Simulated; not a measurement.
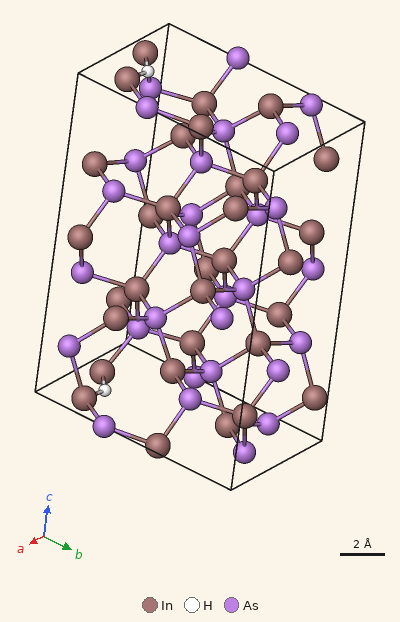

Figure 1. The input geometry (ball-and-stick view of the cell of the calculation, seen slightly off an axis). An atom can appear more than once, as a periodic image. Near neighbours in the periodic cell (some may lie outside the picture): In has 3 As at 2.61 to 2.71 Å and 1 H at 2.00 to 2.05 Å; In has 4 As at 2.62 to 2.70 Å; In has 3 As at 2.62 to 2.63 Å; H has 2 In at 2.00 to 2.05 Å; As has 4 In at 2.61 to 2.71 Å.

In$_{24}$As$_{23}$H: single-point calculation (part 1 of 2)

- system: In$_{24}$As$_{23}$H (defect cell, 48 atoms in the cell)
- method: DFT PBE, scalar-relativistic, plane waves, PAW, spin-polarised

The structure derives from a Materials Project entry.

The input:
```yaml
crystal:
  lattice:
    - [-6.4671, 3.733782, 7.088786]
    - [6.4671, -3.733782, 7.088786]
    - [6.4671, 11.201345, -7.088785]
  atoms:
    - { symbol: In, position: [0.4349813328, 0.081040893, 0.0001840925] }
    - { symbol: In, position: [0.9170508704, 0.5881604354, 9.98953e-05] }
    - { symbol: In, position: [0.7569290478, 0.9204386265, 0.1708299488] }
    - { symbol: In, position: [0.2375509746, 0.4129342927, 0.1623665596] }
    - { symbol: In, position: [0.088264196, 0.751187769, 0.3325365103] }
    - { symbol: In, position: [0.5813942352, 0.2504758433, 0.3344645775] }
    - { symbol: In, position: [0.4197408838, 0.5856246466, 0.5027057837] }
    - { symbol: In, position: [0.917204586, 0.0830414582, 0.4977182807] }
    - { symbol: In, position: [0.7558005273, 0.418664853, 0.6676480113] }
    - { symbol: In, position: [0.2470839133, 0.9162152459, 0.6657921065] }
    - { symbol: In, position: [0.0755387534, 0.2508863379, 0.838037218] }
    - { symbol: In, position: [0.5861433267, 0.7495940938, 0.8295910713] }
    - { symbol: In, position: [0.8066584863, 0.1608326233, -7.87551e-05] }
    - { symbol: In, position: [0.3323162719, 0.673526494, 5.91361e-05] }
    - { symbol: In, position: [0.1718459335, 0.0070804232, 0.1638087385] }
    - { symbol: In, position: [0.6647249176, 0.5100020172, 0.1707828081] }
    - { symbol: In, position: [0.4962806223, 0.8324681693, 0.3303831969] }
    - { symbol: In, position: [0.0024927396, 0.3398935394, 0.3361468315] }
    - { symbol: In, position: [0.8319243936, 0.669834158, 0.4972418844] }
    - { symbol: In, position: [0.3347527202, 0.1728555139, 0.5030709203] }
    - { symbol: In, position: [0.1660572563, 0.5021824861, 0.6698775556] }
    - { symbol: In, position: [0.6664240129, 0.0037924867, 0.6640484317] }
    - { symbol: In, position: [0.4944767464, 0.3390489286, 0.8298709219] }
    - { symbol: In, position: [0.0082585532, 0.8435061274, 0.8364568768] }
    - { symbol: H, position: [0.6138688248, 0.1771310526, -3.86269e-05] }
    - { symbol: As, position: [0.1046664518, 0.7748999925, 0.0001021608] }
    - { symbol: As, position: [0.9416486447, 0.1101530149, 0.1686077376] }
    - { symbol: As, position: [0.4282904624, 0.5980635728, 0.1600952234] }
    - { symbol: As, position: [0.2714851037, 0.9437260128, 0.3325383126] }
    - { symbol: As, position: [0.7686292593, 0.4342048204, 0.3297426069] }
    - { symbol: As, position: [0.6041316719, 0.7719733163, 0.4987426844] }
    - { symbol: As, position: [0.1053912796, 0.2733661955, 0.501496525] }
    - { symbol: As, position: [0.9391121966, 0.6113333631, 0.6678097489] }
    - { symbol: As, position: [0.4390480745, 0.1046301208, 0.6705158392] }
    - { symbol: As, position: [0.268589941, 0.438001735, 0.8401263736] }
    - { symbol: As, position: [0.7729961641, 0.9413581901, 0.8314807727] }
    - { symbol: As, position: [-0.0014786849, 0.3515963422, 0.0001478] }
    - { symbol: As, position: [0.5299397393, 0.8506234539, 0.0002273852] }
    - { symbol: As, position: [0.360117691, 0.1943192302, 0.1616827929] }
    - { symbol: As, position: [0.8540667058, 0.6875836906, 0.1671317064] }
    - { symbol: As, position: [0.6844431149, 0.0217221577, 0.3326807804] }
    - { symbol: As, position: [0.1906333082, 0.5234851103, 0.3350192859] }
    - { symbol: As, position: [0.0202054262, 0.8547441465, 0.497292936] }
    - { symbol: As, position: [0.5229680187, 0.3576154885, 0.5029379424] }
    - { symbol: As, position: [0.3519060903, 0.6892511687, 0.667688027] }
    - { symbol: As, position: [0.8558541822, 0.1886323013, 0.6654151622] }
    - { symbol: As, position: [0.6870119655, 0.5203859717, 0.8330740919] }
    - { symbol: As, position: [0.1987609433, 0.0328875686, 0.838630504] }
magnetization:
  spin_polarized: true
basis:
  ecutwfc: 420
  fft_grid_basis: typed
kpoints:
  mp_grid: { grid: [1, 1, 1] }
hamiltonian:
  xc: pbe
  pseudopotentials: { kind: paw }
scf:
  occupations: { method: gaussian, width: 0.05 }
  n_extra_bands: 18
output:
  forces: true
  stress: false
  eigenvalues: true
  bader: false
  write_density: false
  volumetric_format: npy
  populations: true
  band_densities:
    - { e_range: [-0.91, -0.3] }
    - { e_range: [0.3, 0.91] }
    - { e_range: [0.28, 0.34] }
    - { e_range: [-0.64, -0.28] }
    - { e_range: [0.7, 0.92] }
    - { e_range: [-1.51, -1.05] }
  dos:
    e_range: [-30, 8]
    de: 0.02
    method: { smearing: { sigma: 0.03, scheme: gaussian } }
    projected: { site_lists: { As: [As], H: [H], In: [In] } }
checkpoint:
  read: start.run
  write: ck
  compress: false
  write_wavefunctions: false
  write_every: 100000
```

Run on 8 threads of Intel Xeon @ 2.50GHz (Skylake/Cascade Lake), 64 GiB of memory available, shared host.

Launch command:
```bash
dft run input.yaml --threads 8 --pin off --max-ram 16384MiB --backend cpu --events-out ev --progress --plain --runs-dir out
```

The program's output:
```
Warning: checkpoint.read: spin seed differs: saved 67a2d27c9606…, current 083a080d8c0e…; the loaded state replaces the seed-built initial guess (but the starting_ns of a DFT+U solve that opens without the state's occupation matrices), so the run may converge into the producing seed's basin, or, where the symmetry group that follows from this deck's starting moments and starting_ns does not hold the saved magnetisation, lose that magnetisation at its first build. Where atoms have moved since the state was saved, this difference can also decide whether moments are moved with them. A self-consistent run of this deck without the state starts from its starting moments and, under a DFT+U term, its starting_ns
scf.n_extra_bands = 18 over 329 filled bands (N_el = 658.0): the run solves 347 bands
Engine: dft, x86_64-unknown-linux-gnu
Pseudopotentials: kind: paw
Pseudopotential: In, paw, valence charge 13, recommended cutoff 420 eV (normal), In.paw
Pseudopotential: H, paw, valence charge 1, recommended cutoff 420 eV (normal), H.paw
Pseudopotential: As, paw, valence charge 15, recommended cutoff 420 eV (normal), As.paw
Functional definition: PBE
  parameter kappa = 0.804
  parameter beta = 0.06672455060314922
  exchange = pbe_x(kappa = kappa, mu = beta*pi^2/3)
  correlation = pbe_c(beta = beta)
Crystal: 48 atoms, lattice volume = 1369.369 Å³
Basis set: ecut = 420 eV, 26801 PW (Γ), exchange–correlation on 144×144×200 points (8 copies of the dense FFT grid, shifted against one another)
Bands: 347, of which v1, the nominal top of the filled ones, is band 329 counted from 1 (328 counted from 0)
Symmetry: 1 space group operations
Space group: P1 (ITA 1), of the structure as read, at distance tolerance 1.1e-4 Å
k-points: 1
Non-local potential: In, projectors of the file, l = 0: 2, l = 1: 2, l = 2: 2, l = 3: 2
Non-local potential: H, projectors of the file, l = 0: 2, l = 1: 1
Non-local potential: As, projectors of the file, l = 0: 2, l = 1: 2, l = 2: 3, l = 3: 1
PAW form: soft (Blöchl's): semilocal exchange-correlation on the pseudo side does not see the compensation charge
PAW one-centre angular grid: In, 590 points (default); XC on 64 Gauss nodes
PAW one-centre angular grid: H, 110 points (default); XC on 64 Gauss nodes
PAW one-centre angular grid: As, 590 points (default); XC on 64 Gauss nodes
Initial density: read from a saved state, or passed on in memory by an earlier SCF of this step, an earlier step, the calling program or the single point that the run made first
Stability of the state it starts from, as read at its close in the collinear treatment: not read negative (Ritz values of 1 − χ₀K, real part plus size of imaginary part, from 0.80 to 0.84, by its mixing steps under no symmetry); its run was given moments
Initial wavefunctions: pseudopotential atomic-orbital guess
Functional: x = pbe(κ = 0.804, μ = 0.2195149727645171), c = pbe(β = 0.06672455060314922)
iter 1 solved again at ethr=2.97e-7 eV; its pass at ethr=3.10e-3 eV (dr2=1.95e-3 eV) is discarded
SCF iter   1: F=—  HF=-246064.060925 eV  |F-HF|=—  |Δ(HF+E_count)|=         —  Δρ=9.07e-7 (↑9.07e-7 ↓9.06e-7)  dr2=2.07e-8  dr2_m=2.49e-10  M=0.000 μB ∫|m|=0.000 μB  β_m=0.30  ethr=2.97e-7  ⟨swp⟩=3.0  Hψ=4266  notcnv=0
eigensolver tolerance schedule: the retry pair's looser diagonalisation over-reported the residual by 94586.47 of it (diagonalisation noise at an unbounded share of the residual, at the tolerance the schedule requests for it); recorded, not acted on — ethr = c·dr2/N_el stays at c = 1.0e-1
preconditioner: auto → Resta (q_TF=auto, 2.415 Å⁻¹)  ε∞=4.0  [insulator: Δε(μ)=0.614 eV  Ē_g=11.975 eV  σ=0.050 eV  W_gap=1.00  n_scr=316 (ndim 8)  ℏωp=20.8 eV  f_vac=0.094  D(μ)=0.00/eV (n_scr^D=0)  ε∞_Penn≈4.0]
spin=Collinear: Resta preconditioning applied to the charge; magnetization (m = ρ↑ − ρ↓) channel mixes plain (no charge-response kernel on spin).
SCF iter   2: F=—  HF=-246064.061429 eV  |F-HF|=—  |Δ(HF+E_count)|=   5.04e-4  Δρ=3.77e-7 (↑3.70e-7 ↓3.77e-7)  dr2=3.62e-9  dr2_m=1.59e-10  M=0.000 μB ∫|m|=0.000 μB  β_m=0.26  ethr=3.14e-12  ⟨swp⟩=7.0  Hψ=3734  notcnv=0
SCF iter   3: F=-246064.061429 eV  HF=-246064.061429 eV  |F-HF|=8.15e-10  |Δ(HF+E_count)|=  8.73e-10  Δρ=2.74e-7 (↑2.69e-7 ↓2.74e-7)  dr2=1.86e-9  dr2_m=1.25e-10  M=0.000 μB ∫|m|=0.000 μB  ethr=1.00e-12  ⟨swp⟩=1.0  Hψ=1396  notcnv=0
SCF 1 converged in 3 iterations: F = -246064.061429 eV  dr2 = 1.86e-9
  greatest PAW one-centre occupation: 0.999 electrons in one spin orbital (limit 2), on the As atom at site 27 (counted from 0), in its partial waves of l = 2
NSCF: frozen V_eff on 1 k-points
SCF converged after 3 iterations
Magnetization: 0.0000 μB (329.0000 up, 329.0000 down)
Absolute magnetization: 0.0000 μB (∫|ρ↑−ρ↓|, with the PAW one-centre terms)
Spin contamination: 0.0000 ħ² per cell (⟨S²⟩ above its minimum at these occupations)
Per-site moments (μB) at R_I (Å): [(1.9835707140275855e-9, 0.844170886505569), (7.7042141632441e-8, 1.079603159678074), (4.288687432509423e-8, 1.087514197155386), (1.986806795209702e-8, 1.0873384371680415), (3.2509645770746606e-8, 1.0833429269995456), (6.701286419841961e-8, 1.0844502535589062), (6.52115180643191e-8, 1.083839252651094), (6.54237620179071e-8, 1.0838793127043802), (3.174639747167889e-8, 1.0832983033564056), (6.684569496455646e-8, 1.0845224996649914), (1.85176707167121e-8, 1.0874575413987604), (4.139515854631201e-8, 1.0875324876528742), (-2.9380600534695797e-8, 0.8254008702961406), (-7.112146590335231e-9, 1.078724530023233), (-5.498323036331324e-8, 1.0856162105373044), (-4.013036751250128e-7, 1.0791113498560243), (-5.244984105376075e-8, 1.089106727131311), (-3.305694803103293e-9, 1.0838230228176458), (-3.966687779956411e-8, 1.082220548697401), (-3.8142749479731875e-8, 1.0821732984212942), (-5.228410055742345e-8, 1.0892570666602794), (-2.4117676381477102e-9, 1.083795859860718), (-4.110343166647275e-7, 1.0794328530285733), (-5.772277689604658e-8, 1.0855752980541298), (-3.210918902114567e-6, 0.8254008702961406), (6.559635864858479e-8, 1.078724530023233), (9.152333328317367e-8, 1.0945246191896993), (2.2905785980960945e-7, 1.0791113498560243), (2.086538276045133e-7, 1.089106727131311), (2.858426575032109e-7, 1.0826383347043977), (6.479135342760269e-8, 1.082220548697401), (6.560864368002358e-8, 1.0821732984212942), (2.0802203798007221e-7, 1.0892570666602794), (2.866384667921624e-7, 1.082802534461119), (2.3211853117223563e-7, 1.0794328530285733), (9.687386014892792e-8, 1.0938867052704995), (5.45583794452297e-7, 1.079603159678074), (-4.901467409326008e-8, 1.0777550969226628), (4.464234537761348e-8, 1.0873384371680415), (1.9216247577554445e-7, 1.0843863887535736), (7.965668474645394e-8, 1.0844502535589062), (1.6271479947553323e-8, 1.0833429269995456), (1.0029809500112563e-7, 1.0838793127043802), (9.981100762320855e-8, 1.083839252651094), (7.985448878147321e-8, 1.0845224996649914), (1.6965904797072453e-8, 1.0832983033564056), (1.9211685703953898e-7, 1.0845658846962016), (4.7370485167814246e-8, 1.0874575413987604)]
Free energy (F): -246064.061429 eV
Harris-Foulkes:  -246064.061429 eV  (|F-HF|=8.15e-10)
Internal energy: -246064.061429 eV  (E = F + TS)
E sigma→0 (E₀):  -246064.061429 eV
Fermi energy:    7.454429 eV
--- Per-component energies (eV) ---
  E_band       = -7579.502283
  E_kinetic    = 8214.182320
  E_local      = -79087.688953  (includes V_loc(G=0)·N_el)
  E_nonlocal   = -6612.518001
  E_hartree    = 38033.372487
  E_xc         = -6994.196034
  E_vxc        = -4212.047243  (∫ρ·V_xc dr)
  E_paw        = -141930.281138  (= ΣΔE_a)
  E_vpaw       = -1948.168815  (= ΣTr[D̂ρ^β])
  E_aug_tail   = -0.000276  (compensation charges beyond the density's cutoff)
  E_ewald      = -57686.931834
  E_smearing   = -0.000000  (= −TS)
  E_closure    = -0.000000  (closes the sum)
  Σ components = -246064.061429   (vs F -246064.061429, Δ=0.00e0)
```

Time and hardware: the run behind this (48 atoms in its input, 3 SCF iterations) needed 23 s of wall time on 8 threads of Intel Xeon Platinum 8259CL (Skylake/Cascade Lake). The machine was shared with other jobs. The program was a development build.
